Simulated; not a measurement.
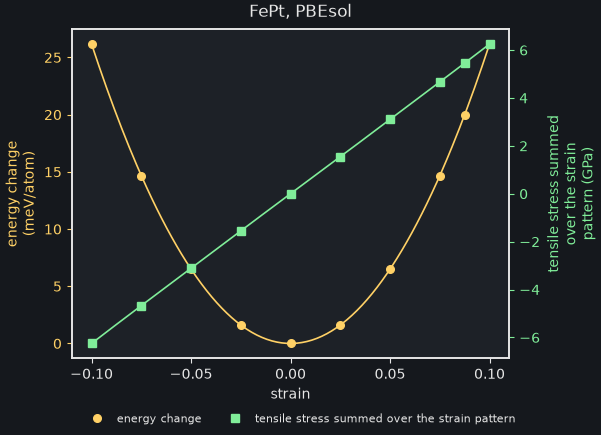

The picture above shows the energy change and tensile stress summed over the strain pattern against strain for FePt, space group P4/mmm (No. 123).

Starting cell:
```yaml
crystal:
  lattice:
    - [2.68680, 0.00000, 0.00000]
    - [0.00000, 2.68680, 0.00000]
    - [0.00000, 0.00000, 3.71728]
  atoms:
    - { symbol: Fe, position: [0.50000, 0.50000, 0.50000] }
    - { symbol: Pt, position: [0.00000, 0.00000, 0.00000] }
```

Calculation: homogeneous strain of a crystal along one Voigt pattern with engineering shear, fractional coordinates fixed, by plane-wave density functional theory with PAW datasets, free energies less that of the undisturbed cell; scalar-relativistic. Level: PBEsol, collinear spin.

- wave cutoff: 420 eV
- k mesh: 22×22×16
- occupations: Gaussian
- smearing width: 0.15 eV
- k shift: (0, 0, 0) (mesh steps)
- start: relaxed
- strain pattern: (0, 0, 0, 0, 0, 1) (xx yy zz yz xz xy with engineering shear)

The points at strain −0.075, −0.025, 0.05 and 0.1 follow from computed ones by symmetry.

Is the given structure stable along this path?

Yes: the energy rises on both sides of the starting structure, which is therefore a minimum along this path.

What does the tensile stress summed over the strain pattern do across the range?

It rises from −6.3 GPa at strain −0.1000 to 6.3 GPa at 0.1000, and changes sign near 0.000.

Keep in mind: state may not be the lowest.

Timing: 6 of the runs behind this (PBEsol single point; inputs of 2 atoms) needed 34 to 68 s of wall time each (median 67 s), on 1 to 2 threads of Arm Neoverse V2 or Intel Xeon 6975P-C (Granite Rapids). Launch command of the longest: `dft run input.yaml --threads 1 --pin off --max-ram 2560MiB --backend cpu --events-out ev --progress --plain --runs-dir out`. The hosts were shared with other jobs. The program was a development build.
